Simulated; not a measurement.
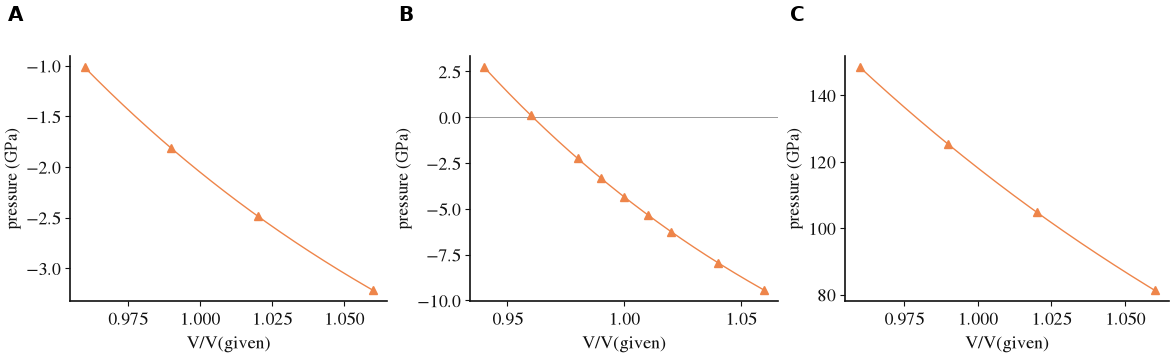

Each panel shows the pressure against V/V(given) for one of these solids: ScS, Fm-3m (No. 225), 17.2 Å³/atom; SrCd, Pm-3m (No. 221), 32.1 Å³/atom; TaN, P6_3mc (No. 186), 9.9 Å³/atom.

Computed with an electronic-structure code: periodic Kohn-Sham DFT of a crystal at fixed atoms, scaled to the stated factor times the given cell; pressure positive in compression, energy less spherical unpolarised free atoms. Level: LDA.

**Match the panels to the solids.**

A is SrCd (pressure from −3.218 GPa to −1.016 GPa); B is ScS (pressure from −9.4 GPa to 2.7 GPa); C is TaN (pressure from 81.3 GPa to 148.4 GPa).

For ScS, limits of the calculation: PAW files made with PBE.

For SrCd, limits of the calculation: PAW files made with PBE; the volumes run don't bracket the minimum of the energy, so any equilibrium value is extrapolated.

For TaN, limits of the calculation: PAW files made with PBE; cell far from its zero-pressure volume; field gradient without spin-orbit coupling on heavy atoms; no gap: field gradients move with the k mesh; no spin-orbit coupling on heavy atoms; the volumes run don't bracket the minimum of the energy, so any equilibrium value is extrapolated; the atomic fractions, and in a volume scan the shape, are frozen while scaling, which makes layered, chain and framework solids too stiff.

Time and hardware: 17 timed runs behind this (inputs of 2 to 4 atoms) took 2.4 to 11 s of wall time each (median 4 s), on one thread of Arm Neoverse V2. Launch command of the longest: `dft run input.yaml --threads 1 --pin off --max-ram 3072MiB --backend cpu --events-out ev --progress --plain --runs-dir out`. The hosts were shared, so the times are rough. The program was a development build.
